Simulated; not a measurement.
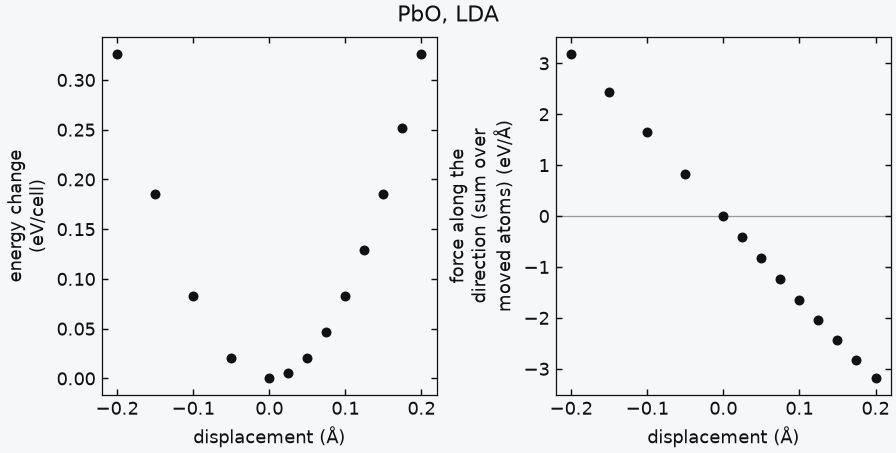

The plot gives the computed energy change and force along the direction (sum over moved atoms) against displacement for PbO, space group P4/nmm (No. 129).

Cell as given: a = 3.974 Å, b = 3.974 Å, c = 5.022 Å, α = 90.00°, β = 90.00°, γ = 90.00°; 4 atoms.

Computed with an electronic-structure code: all atoms of one element of a crystal moved along a line, all else fixed, by plane-wave density functional theory with PAW datasets, free energies less that of the undisturbed cell; scalar-relativistic. Level: LDA, no spin polarisation.

```
       setting                              value
   wave cutoff                             420 eV
        k mesh                              8×8×6
   occupations                           Gaussian
smearing width                            0.05 eV
       k shift             (0, 0, 0) (mesh steps)
         start                           as given
 moved element                                  O
     direction  (0, 0, 1) (Cartesian unit vector)
```

The points at displacement −0.15, −0.05, 0.1 and 0.2 follow from computed ones by symmetry.

The numbers behind the figure:

| displacement (Å) | energy change (eV/cell) | force along the direction (sum over moved atoms) (eV/Å) |
| --- | --- | --- |
| −0.200 | 0.3264 | 3.19 |
| −0.150 | 0.1855 | 2.44 |
| −0.100 | 0.0830 | 1.65 |
| −0.050 | 0.0208 | 0.83 |
| 0.000 | 0.0000 | 0.00 |
| 0.025 | 0.0052 | −0.42 |
| 0.050 | 0.0208 | −0.83 |
| 0.075 | 0.0468 | −1.24 |
| 0.100 | 0.0830 | −1.65 |
| 0.125 | 0.1293 | −2.05 |
| 0.150 | 0.1855 | −2.44 |
| 0.175 | 0.2513 | −2.82 |
| 0.200 | 0.3264 | −3.19 |

Note: reference crystal is not relaxed.

Time and hardware: 9 of the runs behind this (LDA single point; inputs of 4 atoms) needed 6.3 to 11 s of wall time each (median 11 s), on one thread (processor not recorded). The program was a development build.
